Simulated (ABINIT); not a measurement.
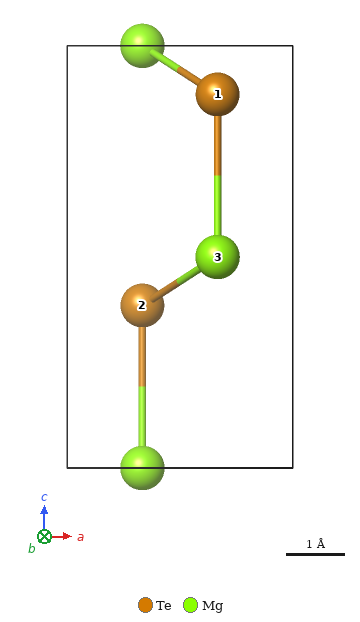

Fig. 1: The structure as given in the input (ball-and-stick view of the cell of the calculation, along the b axis; atoms are numbered from 1 in the order of the input).

## Berry calculation, with input and output: MgTe

System: MgTe (4 atoms in the cell).
Method: Kohn-Sham DFT of a periodic cell, PBE, PseudoDojo NC SR PBE v0.4.1 standard, no spin polarisation (ABINIT 10.8.3).

The structure derives from an entry of the Crystallography Open Database.

Log
```
.Version 10.8.3 of ABINIT
 Symmetries : space group P6_3 m c (#186); Bravais hP (primitive hexag.)
================================================================================
 Values of the parameters that define the memory need of the present run
     intxc =       0    ionmov =       0      iscf =       7    lmnmax =       6
     lnmax =       6     mgfft =      80  mpssoang =       3    mqgrid =    3944
     natom =       4  nloc_mem =       1    nspden =       1   nspinor =       1
    nsppol =       1      nsym =      12    n1xccc =    2501    ntypat =       2
    occopt =       1   xclevel =       2
       mpw =       10595          nfft =      200000          nkpt =          75
================================================================================
================================================================================

--------------------------------------------------------------------------------
------------- Echo of variables that govern the present computation ------------
--------------------------------------------------------------------------------
 -outvars: echo values of preprocessed input variables --------
            acell      8.5415620833E+00  8.5415620833E+00  1.3851692493E+01 Bohr
              amu      1.27600000E+02  2.43050000E+01
         berryopt          -1
           diemac      6.00000000E+00
             ecut      4.00000000E+01 Hartree
                       outvar_i_n : Printing only first  50 k-points.
              ixc          11
                       outvar_i_n : Printing only first  50 k-points.
           kptopt           3
         kptrlatt        5    0    0      0    5    0      0    0    3
          kptrlen      4.15550775E+01
            natom           4
            nband          26
            ngfft          50      50      80
             nkpt          75
            nstep          80
             nsym          12
           ntypat           2
           prtden           0
        prtebands           0
           prteig           0
            prtwf           0
            rprim      1.0000000000E+00  0.0000000000E+00  0.0000000000E+00
                      -5.0000000000E-01  8.6602540380E-01  0.0000000000E+00
                       0.0000000000E+00  0.0000000000E+00  1.0000000000E+00
          spgroup         186
           tolvrs      1.00000000E-13
            typat      1  1  2  2
                       outvars : Printing only first  50 k-points.
           xangst      2.2599999985E+00  1.3048116075E+00  6.4870499956E+00
                      -5.3028380312E-18  2.6096232150E+00  2.8220499981E+00
                       2.2599999985E+00  1.3048116075E+00  3.6649999975E+00
                      -5.3028380312E-18  2.6096232150E+00  0.0000000000E+00
            xcart      4.2707810417E+00  2.4657365841E+00  1.2258747857E+01
                      -1.0020911569E-17  4.9314731682E+00  5.3329016100E+00
                       4.2707810417E+00  2.4657365841E+00  6.9258462467E+00
                      -1.0020911569E-17  4.9314731682E+00  0.0000000000E+00
             xred      6.6666666667E-01  3.3333333333E-01  8.8500000000E-01
                       3.3333333333E-01  6.6666666667E-01  3.8500000000E-01
                       6.6666666667E-01  3.3333333333E-01  5.0000000000E-01
                       3.3333333333E-01  6.6666666667E-01  0.0000000000E+00
            znucl       52.00000   12.00000

================================================================================

 chkinp: Checking input parameters for consistency.

================================================================================
== DATASET  1 ==================================================================

--- !DatasetInfo
iteration_state: {dtset: 1, }
dimensions: {natom: 4, nkpt: 75, mband: 26, nsppol: 1, nspinor: 1, nspden: 1, mpw: 10595, }
cutoff_energies: {ecut:  40.0, pawecutdg:  -1.0, }
electrons: {nelect:   5.20000000E+01, charge:   0.00000000E+00, occopt:   1.00000000E+00, tsmear:   1.00000000E-02, }
meta: {optdriver: 0, ionmov: 0, optcell: 0, iscf: 7, paral_kgb: 0, }
...

 Exchange-correlation functional for the present dataset will be:
  GGA: Perdew-Burke-Ernzerhof functional - ixc=11
  J.P.Perdew, K.Burke, M.Ernzerhof, PRL 77, 3865 (1996)

 Real(R)+Recip(G) space primitive vectors, cartesian coordinates (Bohr,Bohr^-1):
 R(1)=  8.5415621  0.0000000  0.0000000  G(1)=  0.1170746  0.0675931  0.0000000
 R(2)= -4.2707810  7.3972098  0.0000000  G(2)=  0.0000000  0.1351861  0.0000000
 R(3)=  0.0000000  0.0000000 13.8516925  G(3)=  0.0000000  0.0000000  0.0721933
 Unit cell volume ucvol=  8.7520155E+02 bohr^3
 Angles (23,13,12)=  9.00000000E+01  9.00000000E+01  1.20000000E+02 degrees

 getcut: wavevector=  0.0000  0.0000  0.0000  ngfft=  50  50  80
         ecut(hartree)=     40.000   => boxcut(ratio)=   2.02858

--- Pseudopotential description ------------------------------------------------
- pspini: atom type   1  psp file is ./Te.upf
  52.00000  16.00000  171031                  znucl, zion, pspdat
12 -101130 2 -1 1294                          pspcod,pspxc,lmax,lloc,mmax
     nproj     2     2     2

- pspini: atom type   2  psp file is ./Mg.upf
  12.00000  10.00000  171031                  znucl, zion, pspdat
12 -101130 1 -1 1510                          pspcod,pspxc,lmax,lloc,mmax
     nproj     2     2     0

   4.77931301E+03                                ecore*ucvol(ha*bohr**3)
--------------------------------------------------------------------------------

  initberry: for direction 1, nkstr =   5, nstr =     15
  initberry: for direction 2, nkstr =   5, nstr =     15
  initberry: for direction 3, nkstr =   3, nstr =     25

================================================================================

--- !BeginCycle
iteration_state: {dtset: 1, }
solver: {iscf: 7, nstep: 80, nline: 4, wfoptalg: 0, }
tolerances: {tolvrs: 1.00E-13, }
...

     iter   Etot(hartree)      deltaE(h)  residm     vres2
 ETOT  1  -326.36018786426    -3.264E+02 1.170E+00 4.136E+01
 ETOT  2  -328.60174102093    -2.242E+00 6.342E-03 3.289E+02
 ETOT  3  -328.62113854686    -1.940E-02 2.358E-05 1.471E+02
 ETOT  4  -328.63591364972    -1.478E-02 2.736E-05 4.685E+00
 ETOT  5  -328.63629945712    -3.858E-04 4.487E-07 1.091E+00
 ETOT  6  -328.63640628352    -1.068E-04 3.486E-07 7.362E-03
 ETOT  7  -328.63640660017    -3.166E-07 3.082E-09 3.871E-03
 ETOT  8  -328.63640699218    -3.920E-07 1.461E-09 2.652E-05
 ETOT  9  -328.63640699271    -5.232E-10 3.914E-11 1.947E-05
 ETOT 10  -328.63640699475    -2.045E-09 6.657E-12 5.983E-08
 ETOT 11  -328.63640699476    -5.116E-12 6.278E-14 4.166E-09
 ETOT 12  -328.63640699476    -7.503E-12 1.121E-15 1.120E-10
 ETOT 13  -328.63640699476     3.183E-12 1.279E-17 2.766E-12
 ETOT 14  -328.63640699476     2.558E-12 4.904E-19 1.686E-13
 ETOT 15  -328.63640699475     4.263E-12 3.383E-20 9.891E-15

 At SCF step   15       vres2   =  9.89E-15 < tolvrs=  1.00E-13 =>converged.

 Computing the polarization (Berry phase) for reciprocal vector:
  0.20000  0.00000  0.00000 (in reduced coordinates)
  0.02341  0.01352  0.00000 (in cartesian coordinates - atomic units)
 Number of strings:    15
 Number of k points in string:    5

 Summary of the results
 Electronic Berry phase    -4.357869346E-13
            Ionic phase    -1.776356839E-15
            Total phase    -4.375632915E-13
    Remapping in [-1,1]    -4.375632915E-13

           Polarization    -3.698288074E-15 (a.u. of charge)/bohr^2
           Polarization    -2.115966879E-13 C/m^2

 Computing the polarization (Berry phase) for reciprocal vector:
  0.00000  0.20000  0.00000 (in reduced coordinates)
  0.00000  0.02704  0.00000 (in cartesian coordinates - atomic units)
 Number of strings:    15
 Number of k points in string:    5

 Summary of the results
 Electronic Berry phase    -6.021883964E-13
            Ionic phase    -1.776356839E-15
            Total phase    -6.039647533E-13
    Remapping in [-1,1]    -6.039647533E-13

           Polarization    -5.104714421E-15 (a.u. of charge)/bohr^2
           Polarization    -2.920650427E-13 C/m^2

 Computing the polarization (Berry phase) for reciprocal vector:
  0.00000  0.00000  0.33333 (in reduced coordinates)
  0.00000  0.00000  0.02406 (in cartesian coordinates - atomic units)
 Number of strings:    25
 Number of k points in string:    3

 Summary of the results
 Electronic Berry phase    -8.617011951E-01
            Ionic phase    -6.800000000E-01
            Total phase    -1.541701195E+00
    Remapping in [-1,1]     4.582988049E-01

           Polarization     7.253431087E-03 (a.u. of charge)/bohr^2
           Polarization     4.150033646E-01 C/m^2

 Polarization in cartesian coordinates (a.u.):
 (the sum of the electronic and ionic Berry phase has been folded into [-1, 1])
     Electronic berry phase:       -0.131453877E-14  -0.508970064E-14  -0.136380243E-01
     Ionic:                        -0.866821035E-17  -0.150137807E-16  -0.107622649E-01
     Total:                        -0.132320699E-14  -0.510471442E-14   0.725343109E-02

 Polarization in cartesian coordinates (C/m^2):
 (the sum of the electronic and ionic Berry phase has been folded into [-1, 1])
     Electronic berry phase:       -0.752110288E-13  -0.291206033E-12  -0.780296373E+00
     Ionic:                        -0.495949629E-15  -0.859009956E-15  -0.615760471E+00
     Total:                        -0.757069784E-13  -0.292065043E-12   0.415003365E+00

 Cartesian components of stress tensor (hartree/bohr^3)
  sigma(1 1)= -9.70876454E-05  sigma(3 2)=  0.00000000E+00
  sigma(2 2)= -9.70876456E-05  sigma(3 1)=  0.00000000E+00
  sigma(3 3)= -4.87822910E-05  sigma(2 1)=  0.00000000E+00

--- !ResultsGS
iteration_state: {dtset: 1, }
comment   : Summary of ground state results
lattice_vectors:
- [  8.5415621,   0.0000000,   0.0000000, ]
- [ -4.2707810,   7.3972098,   0.0000000, ]
- [  0.0000000,   0.0000000,  13.8516925, ]
lattice_lengths: [   8.54156,    8.54156,   13.85169, ]
lattice_angles: [ 90.000,  90.000, 120.000, ] # degrees, (23, 13, 12)
lattice_volume:   8.7520155E+02
convergence: {deltae:  4.263E-12, res2:  9.891E-15, residm:  3.383E-20, diffor: null, }
etotal    :  -3.28636407E+02
entropy   :   0.00000000E+00
fermie    :   7.69270719E-02
cartesian_stress_tensor: # hartree/bohr^3
- [ -9.70876454E-05,   0.00000000E+00,   0.00000000E+00, ]
- [  0.00000000E+00,  -9.70876456E-05,   0.00000000E+00, ]
- [  0.00000000E+00,   0.00000000E+00,  -4.87822910E-05, ]
pressure_GPa:   2.3827E+00
xred      :
- [  6.6667E-01,   3.3333E-01,   8.8500E-01, Te]
- [  3.3333E-01,   6.6667E-01,   3.8500E-01, Te]
- [  6.6667E-01,   3.3333E-01,   5.0000E-01, Mg]
- [  3.3333E-01,   6.6667E-01,   0.0000E+00, Mg]
cartesian_forces: # hartree/bohr
- [  5.04384598E-28,   2.91206583E-28,  -4.56971723E-03, ]
- [ -5.04384598E-28,  -2.91206583E-28,  -4.56971723E-03, ]
- [  5.04384598E-28,   2.91206583E-28,   4.56971723E-03, ]
- [ -5.04384598E-28,  -2.91206583E-28,   4.56971723E-03, ]
force_length_stats: {min:   4.56971723E-03, max:   4.56971723E-03, mean:   4.56971723E-03, }
...

 Integrated electronic density in atomic spheres:
 ------------------------------------------------
 Atom  Sphere_radius  Integrated_density
    1        2.00000         11.99602323
    2        2.00000         11.99602323
    3        2.00000          8.29126816
    4        2.00000          8.29126816
================================================================================

 ----iterations are completed or convergence reached----

 Mean square residual over all n,k,spin=   99.764E-22; max=  33.828E-21
 reduced coordinates (array xred) for    4 atoms
       0.666666666667      0.333333333333      0.885000000000
       0.333333333333      0.666666666667      0.385000000000
       0.666666666667      0.333333333333      0.500000000000
       0.333333333333      0.666666666667      0.000000000000
 rms dE/dt=  3.6545E-02; max dE/dt=  6.3281E-02; dE/dt below (all hartree)
    1      -0.000000000000      0.000000000000      0.063280635805
    2       0.000000000000      0.000000000000      0.063280635805
    3      -0.000000000000      0.000000000000     -0.063316000007
    4       0.000000000000      0.000000000000     -0.063316000007

 cartesian coordinates (angstrom) at end:
    1      2.25999999846455     1.30481160750550     6.48704999559588
    2     -0.00000000000000     2.60962321501101     2.82204999808408
    3      2.25999999846455     1.30481160750550     3.66499999751180
    4     -0.00000000000000     2.60962321501101     0.00000000000000

 cartesian forces (hartree/bohr) at end:
    1      0.00000000000000     0.00000000000000    -0.00456971723390
    2     -0.00000000000000    -0.00000000000000    -0.00456971723390
    3      0.00000000000000     0.00000000000000     0.00456971723390
    4     -0.00000000000000    -0.00000000000000     0.00456971723390
 frms,max,avg= 2.6383275E-03 4.5697172E-03   0.000E+00  0.000E+00  1.277E-06 h/b

 cartesian forces (eV/Angstrom) at end:
    1      0.00000000000000     0.00000000000000    -0.23498430810871
    2     -0.00000000000000    -0.00000000000000    -0.23498430810871
    3      0.00000000000000     0.00000000000000     0.23498430810871
    4     -0.00000000000000    -0.00000000000000     0.23498430810871
 frms,max,avg= 1.3566825E-01 2.3498431E-01   0.000E+00  0.000E+00  6.564E-05 e/A
 length scales=  8.541562083300  8.541562083300 13.851692493500 bohr
              =  4.519999996929  4.519999996929  7.329999995024 angstroms
 Fermi (or HOMO) energy (hartree) =   0.07693   Average Vxc (hartree)=  -0.30789
 Eigenvalues (hartree) for nkpt=  75  k points:
 kpt#   1, nband= 26, wtk=  0.01333, kpt=  0.0000  0.0000  0.0000 (reduced coord)
  -2.68640   -2.68640   -1.46538   -1.46537   -1.46510   -1.46510   -1.46510   -1.46510
  -1.22005   -1.22005   -1.22005   -1.22005   -1.21973   -1.21973   -1.21955   -1.21955
  -1.21953   -1.21953   -0.30765   -0.28358   -0.04836    0.05287    0.05287    0.07134
   0.07134    0.07693
 prteigrs : prtvol=0 or 1, do not print more k-points.

--- !EnergyTerms
iteration_state     : {dtset: 1, }
comment             : Components of total free energy in Hartree
kinetic             :  1.81744173907941E+02
hartree             :  1.09548273914398E+02
xc                  : -6.51795659226372E+01
Ewald energy        : -1.56475161788104E+02
psp_core            :  5.46081416613710E+00
local_psp           : -3.08827131066718E+02
non_local_psp       : -9.49078102057702E+01
total_energy        : -3.28636406994754E+02
total_energy_eV     : -8.94265220522566E+03
band_energy         : -5.36823662992140E+01
...

 Cartesian components of stress tensor (hartree/bohr^3)
  sigma(1 1)= -9.70876454E-05  sigma(3 2)=  0.00000000E+00
  sigma(2 2)= -9.70876456E-05  sigma(3 1)=  0.00000000E+00
  sigma(3 3)= -4.87822910E-05  sigma(2 1)=  0.00000000E+00

-Cartesian components of stress tensor (GPa)         [Pressure=  2.3827E+00 GPa]
- sigma(1 1)= -2.85641714E+00  sigma(3 2)=  0.00000000E+00
- sigma(2 2)= -2.85641715E+00  sigma(3 1)=  0.00000000E+00
- sigma(3 3)= -1.43522455E+00  sigma(2 1)=  0.00000000E+00

== END DATASET(S) ==============================================================
================================================================================

 -outvars: echo values of variables after computation  --------
            acell      8.5415620833E+00  8.5415620833E+00  1.3851692493E+01 Bohr
           etotal     -3.2863640699E+02
            fcart      5.0438459793E-28  2.9120658338E-28 -4.5697172339E-03
                      -5.0438459793E-28 -2.9120658338E-28 -4.5697172339E-03
                       5.0438459793E-28  2.9120658338E-28  4.5697172339E-03
                      -5.0438459793E-28 -2.9120658338E-28  4.5697172339E-03
            rprim      1.0000000000E+00  0.0000000000E+00  0.0000000000E+00
                      -5.0000000000E-01  8.6602540380E-01  0.0000000000E+00
                       0.0000000000E+00  0.0000000000E+00  1.0000000000E+00
           strten     -9.7087645388E-05 -9.7087645609E-05 -4.8782290986E-05
                       0.0000000000E+00  0.0000000000E+00  0.0000000000E+00
           xangst      2.2599999985E+00  1.3048116075E+00  6.4870499956E+00
                      -5.3028380312E-18  2.6096232150E+00  2.8220499981E+00
                       2.2599999985E+00  1.3048116075E+00  3.6649999975E+00
                      -5.3028380312E-18  2.6096232150E+00  0.0000000000E+00
             xred      6.6666666667E-01  3.3333333333E-01  8.8500000000E-01
                       3.3333333333E-01  6.6666666667E-01  3.8500000000E-01
                       6.6666666667E-01  3.3333333333E-01  5.0000000000E-01
                       3.3333333333E-01  6.6666666667E-01  0.0000000000E+00
 Calculation completed.
```

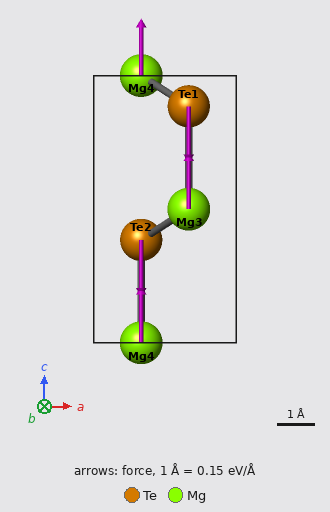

Fig. 2: Forces on the atoms as pink arrows (ball-and-stick view of the cell of the calculation, along the b axis; atoms are numbered from 1 in the order of the input). The largest act on Te1, Te2 (0.23 eV/Å); Mg3, Mg4 (0.23 eV/Å). The geometry is not a stationary point of this energy.

The run was set up as follows.

The input
```
# Pseudopotentials
pp_dirpath "./"
pseudos "Te.upf, Mg.upf"

# Structure
acell 8.5415620833 8.5415620833 13.8516924935
rprim
     1.0000000000     0.0000000000     0.0000000000
    -0.5000000000     0.8660254038     0.0000000000
     0.0000000000     0.0000000000     1.0000000000
ntypat 2
znucl 52 12
natom 4
typat 1 1 2 2
xred
            2/3            1/3   0.8850000000
            1/3            2/3   0.3850000000
            2/3            1/3            1/2
            1/3            2/3            0.0

# Plane-wave basis
ecut 40.0

# k points
kptopt 3
ngkpt 5 5 3
nshiftk 1
shiftk 0.0 0.0 0.0
istwfk *1

# Exchange and correlation
ixc 11

# Bands and occupations
nband 26
occopt 1

# SCF cycle
nstep 80
diemac 6.0
tolvrs 1.0e-13

# Output
iomode 3
prteig 0
prtebands 0
prtwf 0
prtden 0

# Berry phase
berryopt -1
rfdir 1 1 1
```

Run as:
```bash
abinit run.abi > log 2>&1
```

Key numbers

| quantity | value |
| --- | --- |
| outcome | converged |
| space group (tolerance 0.01 Å) | P6₃mc (186) |
| electrons treated | 52 |
| free energy | −8942.6522 eV |
| Fermi energy of the self-consistent step | 2.093 eV |
| pressure | 2.38 GPa |
| largest force (length of the vector) | 0.235 eV/Å |
| hardware | 1 thread of Arm Neoverse V1, 24 GiB of memory available, shared host |
| wall time | 17 min |
| peak memory | 0.46 GiB |
